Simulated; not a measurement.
# Geometry relaxation, with input and output: B31HN32 (charge −1) (part 3 of 3)

Continued. System: B31HN32 (defect cell, 64 atoms in the cell, total charge −1). Method: DFT PBE+D3(BJ), scalar-relativistic, plane waves, PAW, spin-polarised; cutoff 420 eV, 2×2×2 k-mesh, Gaussian smearing of 0.01 eV, collinear spins. The structure derives from an entry of the Crystallography Open Database.

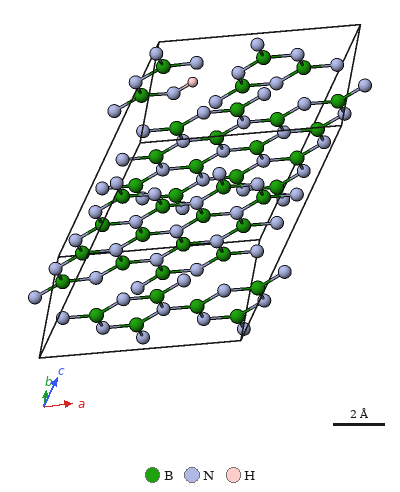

Figure 1. The geometry at step 2 of the log (ball-and-stick view of the cell of the calculation, seen at an oblique angle; bonded neighbours outside the cell are drawn too).

**Output, continued**
```
--- Relaxed structure (2 steps of the walk, 2 accepted, 0 SCFs on fresh bases) ---
  F+E_penalty+E_count = -17213.44231839 eV   max|allowed force component| = 1.052e-2 eV/Å
  atoms:
    - { symbol: B, position: [0.28924884390000005, 0.12718343630000004, 0.6229755003] }
    - { symbol: B, position: [0.5382191825, -0.003080447599999925, 0.7531382882] }
    - { symbol: B, position: [0.2911543265, 0.375474429, 0.3745891565000001] }
    - { symbol: B, position: [0.7924878135000003, 0.8747144753, 0.8753634381] }
    - { symbol: B, position: [0.5399305662000001, 0.24869902800000002, 0.5013801141] }
    - { symbol: B, position: [0.7892313687000001, 0.1250796971000001, 0.6249885303] }
    - { symbol: B, position: [0.0392423435, 0.0027958288000000664, 0.7473661509] }
    - { symbol: B, position: [0.2929626947000002, 0.625337542, 0.12469110599999994] }
    - { symbol: B, position: [0.5420977183, 0.4989618847, 0.2511004298999999] }
    - { symbol: B, position: [0.7909529033, 0.37470639930000005, 0.3753633418000001] }
    - { symbol: B, position: [0.04011053640000012, 0.2510925465, 0.4989853624] }
    - { symbol: B, position: [0.5421727153, 0.7488154057999998, 0.0012182533000000273] }
    - { symbol: B, position: [0.7933149641000004, 0.6245899133, 0.12548237450000002] }
    - { symbol: B, position: [0.04211329000000008, 0.5004786013, 0.24958217940000002] }
    - { symbol: B, position: [0.04610303099999996, 0.7515355705, -0.0014755963999999455] }
    - { symbol: B, position: [0.45786294299999986, 0.7509814611, 0.5013226766] }
    - { symbol: B, position: [0.4591905671000001, -0.000422580599999986, 0.24972453149999996] }
    - { symbol: B, position: [0.7088536198000002, 0.8750801207, 0.3751292637] }
    - { symbol: B, position: [0.4589891237, 0.24991850789999998, -0.0001583261999999891] }
    - { symbol: B, position: [0.9586947630000002, 0.7502123314, 0.5001338763999998] }
    - { symbol: B, position: [0.7095847038, 0.1243417028, 0.1244442658] }
    - { symbol: B, position: [0.9606873911, -0.0015518313000000006, 0.248260629] }
    - { symbol: B, position: [0.20935515770000013, 0.8745206576, 0.3745762282] }
    - { symbol: B, position: [0.45733985600000004, 0.5017979098, 0.7516074399000001] }
    - { symbol: B, position: [0.7083965928000001, 0.37548017830000013, 0.8755353939000001] }
    - { symbol: B, position: [0.9601106091000001, 0.24873521719999997, -0.0009248820000000019] }
    - { symbol: B, position: [0.21042689640000006, 0.1232908298, 0.1233715383] }
    - { symbol: B, position: [0.7070303021, 0.6266867176000002, 0.6267659493] }
    - { symbol: B, position: [0.9584362107000001, 0.500334039, 0.7504781107] }
    - { symbol: B, position: [0.20900613830000003, 0.37493070740000006, 0.8749773098] }
    - { symbol: B, position: [0.20831119780000007, 0.6256170445, 0.6257162478] }
    - { symbol: N, position: [0.5414133398, 0.6258282372, 0.6258285754] }
    - { symbol: N, position: [0.5420435951, 0.8752055132000001, 0.37522898650000003] }
    - { symbol: N, position: [0.7917859487, 0.7504495549, 0.5004627001] }
    - { symbol: N, position: [0.5425167351999999, 0.1246730464, 0.1247462323] }
    - { symbol: N, position: [0.04187915880000004, 0.6253138550999999, 0.6253817084] }
    - { symbol: N, position: [0.7927977356999999, -0.0005636259000000171, 0.2494645519] }
    - { symbol: N, position: [0.042697021200000185, 0.8745120165, 0.37462745050000007] }
    - { symbol: N, position: [0.29187448520000014, 0.7503108786999999, 0.500422651] }
    - { symbol: N, position: [0.5417864797000002, 0.375423139, 0.8755377445000001] }
    - { symbol: N, position: [0.7925423107, 0.24964155419999998, -0.00024402860000000137] }
    - { symbol: N, position: [0.043008394900000024, 0.12423189760000002, 0.1242363787] }
    - { symbol: N, position: [0.2927793751000001, -0.0006046196999999753, 0.2495375044] }
    - { symbol: N, position: [0.7916596473000002, 0.5005169473000001, 0.7506555566] }
    - { symbol: N, position: [0.04241479360000011, 0.37483733470000014, 0.8748578092] }
    - { symbol: N, position: [0.2926432319999999, 0.2495924698, -0.0003927222999999952] }
    - { symbol: N, position: [0.29164118100000025, 0.5005962824999999, 0.7506185474] }
    - { symbol: N, position: [0.20121479020000005, 0.009497154500000105, 0.7408000336] }
    - { symbol: N, position: [0.20662246399999995, 0.25233326860000005, 0.4977480511] }
    - { symbol: N, position: [0.45664252899999996, 0.12455583010000004, 0.6255472391] }
    - { symbol: N, position: [0.2083749528, 0.4989564496, 0.25108803380000005] }
    - { symbol: N, position: [0.7078914782, -0.00038765940000001775, 0.7504615678] }
    - { symbol: N, position: [0.45799233120000005, 0.3741050599, 0.3759718758] }
    - { symbol: N, position: [0.7066501536, 0.2500948958, 0.4999655733] }
    - { symbol: N, position: [0.9549400877999998, 0.1272516, 0.6228312544] }
    - { symbol: N, position: [0.2080007748, 0.7427330994, 0.00728067110000008] }
    - { symbol: N, position: [0.46028248889999995, 0.6223618782, 0.1276711654] }
    - { symbol: N, position: [0.7090018417000001, 0.49940319869999994, 0.25067382560000007] }
    - { symbol: N, position: [0.9573200423999999, 0.3756997968, 0.3743698272] }
    - { symbol: N, position: [0.4665997193000002, 0.8710898834, 0.8789257667000001] }
    - { symbol: N, position: [0.7109006709000001, 0.7487425941, 0.001316834200000061] }
    - { symbol: N, position: [0.9593793395000001, 0.6249605274, 0.12511051180000002] }
    - { symbol: N, position: [0.9588039450000001, 0.8759963331, 0.8741110454000001] }
    - { symbol: H, position: [0.26018486910000027, 0.9204710225000001, 0.8298171574] }
--- Löwdin populations: 64 sites ---
  site symbol       q [e]    m [muB]
     0      B      2.6358     0.0018
     1      B      2.6639    -0.0096
     2      B      2.6298     0.0008
     3      B      2.6321    -0.0030
     4      B      2.6297    -0.0007
     5      B      2.6299     0.0024
     6      B      2.6358     0.0013
     7      B      2.6563    -0.0198
     8      B      2.6320    -0.0016
     9      B      2.6245    -0.0003
    10      B      2.6235     0.0003
    11      B      2.6569    -0.0197
    12      B      2.6305     0.0031
    13      B      2.6270    -0.0022
    14      B      2.6625    -0.0096
    15      B      2.6021    -0.0001
    16      B      2.6083    -0.0000
    17      B      2.6070    -0.0000
    18      B      2.6075    -0.0000
    19      B      2.6075    -0.0000
    20      B      2.6084    -0.0001
    21      B      2.5987    -0.0000
    22      B      2.6066    -0.0001
    23      B      2.5986    -0.0000
    24      B      2.6066    -0.0001
    25      B      2.6021    -0.0001
    26      B      2.5985    -0.0000
    27      B      2.5985    -0.0000
    28      B      2.6084    -0.0000
    29      B      2.6070    -0.0000
    30      B      2.6084    -0.0001
    31      N      5.3395    -0.0003
    32      N      5.3426    -0.0000
    33      N      5.3421    -0.0002
    34      N      5.3433    -0.0000
    35      N      5.3433    -0.0000
    36      N      5.3422    -0.0001
    37      N      5.3419    -0.0001
    38      N      5.3426    -0.0000
    39      N      5.3419    -0.0001
    40      N      5.3426    -0.0000
    41      N      5.3395    -0.0003
    42      N      5.3419    -0.0002
    43      N      5.3419    -0.0002
    44      N      5.3426    -0.0000
    45      N      5.3421    -0.0002
    46      N      5.3422    -0.0001
    47      N      5.4466    -0.0042
    48      N      5.3481     0.0019
    49      N      5.3560     0.0061
    50      N      5.3450     0.0256
    51      N      5.3488     0.0269
    52      N      5.3517     0.0011
    53      N      5.3498     0.0001
    54      N      5.3484     0.0017
    55      N      5.3661     0.4574
    56      N      5.3523     0.0169
    57      N      5.3492     0.0024
    58      N      5.3464     0.0014
    59      N      5.3666     0.4589
    60      N      5.3474     0.0253
    61      N      5.3450     0.0281
    62      N      5.3548     0.0073
    63      H      0.6894    -0.0052
  spilling = 0.007339 (of n_electrons = 255.000000)
```

**Trajectory as extended XYZ (Å, eV, eV/Å), 2 frames, from step=1 to step=2**
```
64
Lattice="0.0000 8.6825 0.0000 5.0129 4.3413 -6.6141 -5.0129 4.3413 -6.6141" Properties=species:S:1:pos:R:3:forces:R:3 step=1 energy=-17213.44232
B    -2.4853    5.7680   -4.9616   -0.0073  -0.0037   0.0000
B    -3.7908    7.9293   -4.9610    0.0004  -0.0032  -0.0005
B     0.0044    5.7842   -4.9610    0.0013  -0.0014   0.0000
B    -0.0033   14.4783  -11.5752   -0.0014   0.0009   0.0001
B    -1.2667    7.9442   -4.9611    0.0000   0.0012   0.0001
B    -2.5060   10.1087   -4.9610    0.0024  -0.0005  -0.0001
B    -3.7324    3.5974   -4.9617   -0.0032   0.0104   0.0001
B     2.5097    5.7997   -4.9608    0.0029  -0.0011   0.0001
B     1.2425    7.9630   -4.9610   -0.0005  -0.0002   0.0000
B    -0.0033   10.1237   -4.9611   -0.0006   0.0009   0.0001
B    -1.2427    3.6045   -4.9611    0.0011   0.0009  -0.0001
B     3.7476    7.9635   -4.9608   -0.0036  -0.0046   0.0001
B     2.5020   10.1442   -4.9611   -0.0002  -0.0011   0.0001
B     1.2577    3.6219   -4.9610   -0.0011   0.0009   0.0001
B     3.7747    3.6565   -4.9610   -0.0001   0.0040  -0.0004
B     1.2515    9.4120   -8.2829    0.0007  -0.0004   0.0025
B    -1.2539    5.0692   -1.6489   -0.0003   0.0003   0.0006
B     2.5062   11.5821   -8.2690    0.0000  -0.0001  -0.0004
B     1.2536    5.0695   -1.6519   -0.0001   0.0000   0.0005
B     1.2536   13.7520   -8.2699   -0.0001   0.0001  -0.0006
B    -0.0005    7.2410   -1.6455    0.0001   0.0006   0.0003
B    -1.2523    9.4122   -1.6318    0.0002   0.0000  -0.0011
B     2.5061    7.2404   -8.2617   -0.0002   0.0002  -0.0003
B    -1.2523    9.4122   -8.2902   -0.0001  -0.0001   0.0009
B    -2.5067   11.5816   -8.2744   -0.0002   0.0002   0.0002
B     1.2515    9.4120   -1.6390    0.0004  -0.0004  -0.0032
B    -0.0004    2.8979   -1.6315   -0.0001   0.0000  -0.0007
B    -0.0004   11.5804   -8.2905   -0.0001   0.0004   0.0006
B    -1.2539   13.7517   -8.2730   -0.0003   0.0002  -0.0009
B    -2.5067    7.2409   -8.2670   -0.0001  -0.0003   0.0003
B    -0.0005    7.2410   -8.2765    0.0000   0.0005  -0.0005
N     0.0000   10.1346   -8.2786    0.0000  -0.0002  -0.0008
N     2.5063   10.1348   -8.2705   -0.0009  -0.0005  -0.0013
N     1.2531   12.3052   -8.2737   -0.0005  -0.0008  -0.0010
N    -0.0004    5.7932   -1.6497    0.0004   0.0001  -0.0009
N    -0.0003    5.7932   -8.2723   -0.0002  -0.0001   0.0009
N    -1.2534    7.9640   -1.6463    0.0008   0.0004   0.0018
N     2.5058    5.7936   -8.2620    0.0002  -0.0004   0.0010
N     1.2527    7.9640   -8.2725   -0.0004   0.0010  -0.0014
N    -2.5070   10.1348   -8.2740    0.0001  -0.0003  -0.0012
N     1.2526    7.9640   -1.6495   -0.0002   0.0009   0.0016
N     0.0000    1.4521   -1.6434    0.0006  -0.0003   0.0013
N    -1.2539    3.6227   -1.6465    0.0007  -0.0002   0.0007
N    -1.2539   12.3053   -8.2754    0.0002  -0.0001  -0.0008
N    -2.5065    5.7935   -8.2656   -0.0010  -0.0005   0.0015
N     1.2531    3.6227   -1.6482   -0.0001  -0.0009   0.0011
N    -1.2533    7.9640   -8.2757    0.0001   0.0005  -0.0019
N    -3.6659    5.0043   -4.9626   -0.0098   0.0102   0.0006
N    -1.2302    5.0503   -4.9611    0.0000  -0.0016  -0.0001
N    -2.5114    7.2212   -4.9613   -0.0004  -0.0006   0.0003
N     1.2425    5.0654   -4.9609   -0.0012  -0.0015  -0.0001
N    -3.7639    9.4025   -4.9611   -0.0027  -0.0016   0.0003
N    -0.0094    7.2328   -4.9611    0.0015  -0.0003   0.0002
N    -1.2526    9.3917   -4.9610    0.0009  -0.0003  -0.0001
N    -2.4843   11.5476   -4.9611    0.0005   0.0012  -0.0001
N     3.6867    5.0620   -4.9607    0.0036   0.0005  -0.0001
N     2.4798    7.2525   -4.9608    0.0022   0.0001  -0.0001
N     1.2468    9.4122   -4.9611   -0.0011  -0.0008   0.0002
N     0.0067   11.5682   -4.9611    0.0003  -0.0012   0.0002
N    -0.0393   11.6485  -11.5748    0.0037   0.0020   0.0000
N     3.7467    9.4286   -4.9610    0.0035   0.0009  -0.0001
N     2.5057   11.5861   -4.9611    0.0003  -0.0001   0.0003
N     0.0095   15.9225  -11.5754   -0.0017  -0.0008   0.0002
H     0.4544    9.8575  -11.5766    0.0112  -0.0092   0.0001
64
Lattice="0.0000 8.6825 0.0000 5.0129 4.3413 -6.6141 -5.0129 4.3413 -6.6141" Properties=species:S:1:pos:R:3:forces:R:3 step=2 energy=-17213.44232
B    -2.4853    5.7680   -4.9616   -0.0070  -0.0034   0.0000
B    -3.7908    7.9293   -4.9610    0.0007  -0.0028  -0.0005
B     0.0044    5.7842   -4.9610    0.0015  -0.0017   0.0000
B    -0.0033   14.4783  -11.5752   -0.0013   0.0009   0.0001
B    -1.2667    7.9442   -4.9611   -0.0002   0.0011   0.0001
B    -2.5060   10.1087   -4.9610    0.0021  -0.0006  -0.0001
B    -3.7324    3.5974   -4.9617   -0.0033   0.0100   0.0001
B     2.5097    5.7997   -4.9608    0.0019  -0.0006   0.0001
B     1.2425    7.9630   -4.9610   -0.0002  -0.0003   0.0000
B    -0.0033   10.1237   -4.9611   -0.0006   0.0009   0.0001
B    -1.2427    3.6045   -4.9611    0.0011   0.0009  -0.0001
B     3.7476    7.9635   -4.9608   -0.0041  -0.0042   0.0001
B     2.5020   10.1442   -4.9611    0.0000  -0.0008   0.0001
B     1.2577    3.6219   -4.9610   -0.0009   0.0010   0.0001
B     3.7747    3.6565   -4.9610   -0.0002   0.0031  -0.0004
B     1.2515    9.4120   -8.2829    0.0006  -0.0003   0.0025
B    -1.2539    5.0692   -1.6489   -0.0004   0.0002   0.0006
B     2.5062   11.5821   -8.2690    0.0000  -0.0001  -0.0004
B     1.2536    5.0695   -1.6519    0.0000   0.0000   0.0005
B     1.2536   13.7520   -8.2699   -0.0001   0.0001  -0.0006
B    -0.0005    7.2410   -1.6455    0.0001   0.0007   0.0003
B    -1.2523    9.4122   -1.6318    0.0002   0.0001  -0.0011
B     2.5061    7.2404   -8.2617   -0.0002   0.0002  -0.0003
B    -1.2523    9.4122   -8.2902    0.0000  -0.0001   0.0009
B    -2.5067   11.5816   -8.2744   -0.0002   0.0002   0.0002
B     1.2515    9.4120   -1.6390    0.0003  -0.0003  -0.0031
B    -0.0004    2.8979   -1.6315   -0.0001  -0.0001  -0.0007
B    -0.0004   11.5804   -8.2905   -0.0001   0.0003   0.0005
B    -1.2539   13.7517   -8.2730   -0.0004   0.0002  -0.0009
B    -2.5067    7.2409   -8.2670   -0.0001  -0.0003   0.0003
B    -0.0005    7.2410   -8.2765    0.0000   0.0005  -0.0005
N     0.0000   10.1346   -8.2786    0.0000  -0.0001  -0.0007
N     2.5063   10.1348   -8.2705   -0.0008  -0.0005  -0.0013
N     1.2531   12.3052   -8.2737   -0.0004  -0.0008  -0.0010
N    -0.0004    5.7932   -1.6497    0.0004   0.0000  -0.0009
N    -0.0003    5.7932   -8.2723   -0.0001  -0.0001   0.0009
N    -1.2534    7.9640   -1.6463    0.0008   0.0004   0.0018
N     2.5058    5.7936   -8.2620    0.0001  -0.0004   0.0009
N     1.2527    7.9640   -8.2725   -0.0004   0.0009  -0.0014
N    -2.5070   10.1348   -8.2740    0.0001  -0.0003  -0.0012
N     1.2526    7.9640   -1.6495   -0.0002   0.0009   0.0016
N     0.0000    1.4521   -1.6434    0.0006  -0.0002   0.0013
N    -1.2539    3.6227   -1.6465    0.0007  -0.0002   0.0007
N    -1.2539   12.3053   -8.2754    0.0002  -0.0001  -0.0008
N    -2.5065    5.7935   -8.2656   -0.0010  -0.0005   0.0015
N     1.2531    3.6227   -1.6482   -0.0001  -0.0009   0.0010
N    -1.2533    7.9640   -8.2757    0.0001   0.0004  -0.0019
N    -3.6659    5.0043   -4.9626   -0.0095   0.0100   0.0006
N    -1.2302    5.0503   -4.9611    0.0001  -0.0016  -0.0001
N    -2.5114    7.2212   -4.9613   -0.0003  -0.0004   0.0003
N     1.2425    5.0654   -4.9609   -0.0012  -0.0015  -0.0001
N    -3.7639    9.4025   -4.9611   -0.0026  -0.0016   0.0003
N    -0.0094    7.2328   -4.9611    0.0015  -0.0003   0.0002
N    -1.2526    9.3917   -4.9610    0.0008  -0.0004  -0.0001
N    -2.4843   11.5476   -4.9611    0.0005   0.0011  -0.0001
N     3.6867    5.0620   -4.9607    0.0038   0.0006  -0.0001
N     2.4798    7.2525   -4.9608    0.0020   0.0002  -0.0001
N     1.2468    9.4122   -4.9611   -0.0011  -0.0008   0.0002
N     0.0067   11.5682   -4.9611    0.0003  -0.0012   0.0002
N    -0.0393   11.6485  -11.5748    0.0037   0.0017   0.0000
N     3.7467    9.4286   -4.9610    0.0034   0.0010  -0.0001
N     2.5057   11.5861   -4.9611    0.0003  -0.0002   0.0003
N     0.0095   15.9225  -11.5754   -0.0017  -0.0011   0.0002
H     0.4544    9.8575  -11.5766    0.0105  -0.0088   0.0001
```

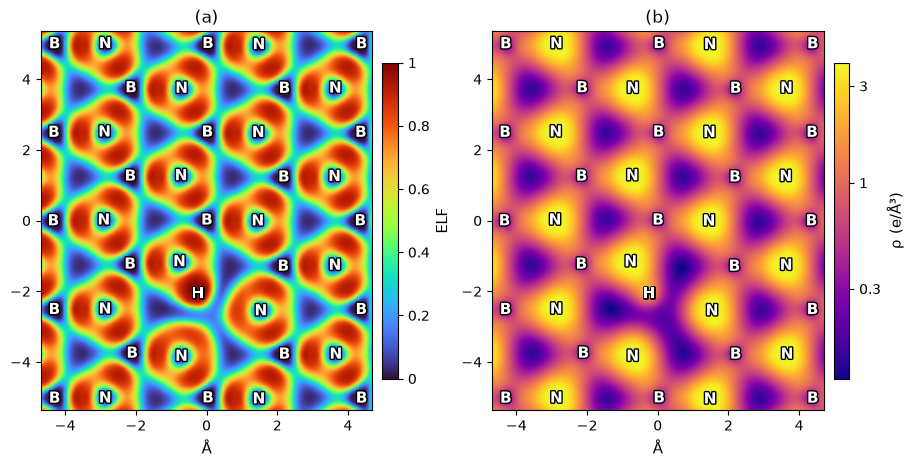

Figure 2. (a) electron localisation function; (b) valence pseudo-density on the (011) plane of the calculation cell. B–N (1.43 Å): the density is about 1.9 e/Å³ at the midpoint; the ELF peaks at about 0.90 between the atoms (a polar covalent bond). B–N (1.47 Å): the density is about 1.7 e/Å³ at the midpoint; the ELF peaks at about 0.95 between the atoms, which marks a shared but strongly polarised pair. Away from the nuclei the density in this plane falls to 0.11 e/Å³ at its lowest. The fields are those of the smooth PAW valence density.

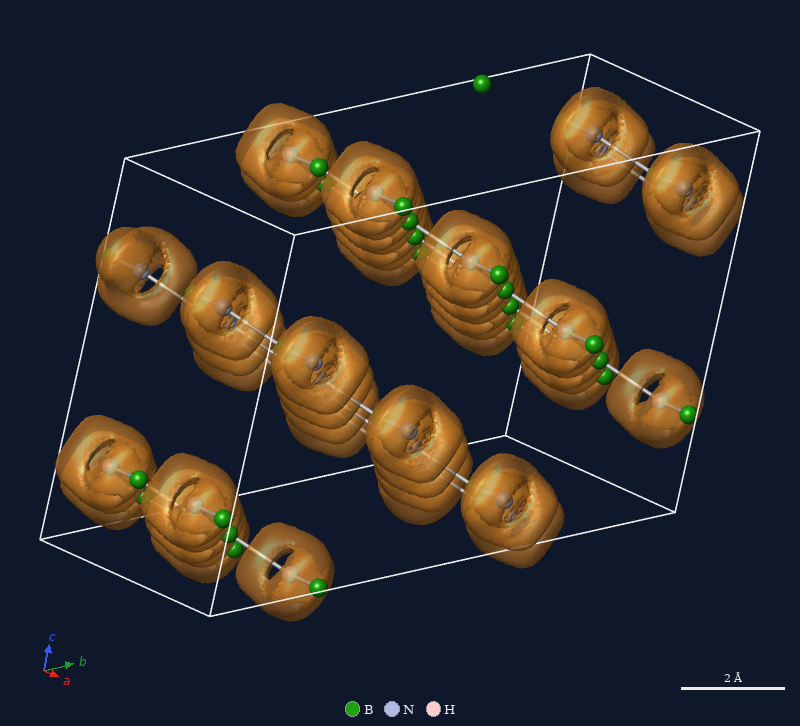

Figure 3. Isosurface of the ELF at 0.75 (orange), seen slightly off an axis. Core shells and regions of very low density are left out. Sticks mark near contacts. The outline is the calculation cell.

**Key numbers**

```tsv
quantity	value
outcome	converged
electrons treated	255
free energy	−17213.4423 eV
Fermi energy	5.792 eV
gap on the k-point mesh	1.07 eV
net moment of the cell	1.00 μB
integrated absolute moment	1.13 μB
final volume	575.75 Å³
largest force (length of the vector) at the end	0.014 eV/Å
wall time	97 s (CPU time 6.1 min)
peak memory	3.2 GiB
```

**Notes**

The cell is charged and computed with a neutralising background, so its energy and pressure depend on the cell and aren't those of a real crystal.
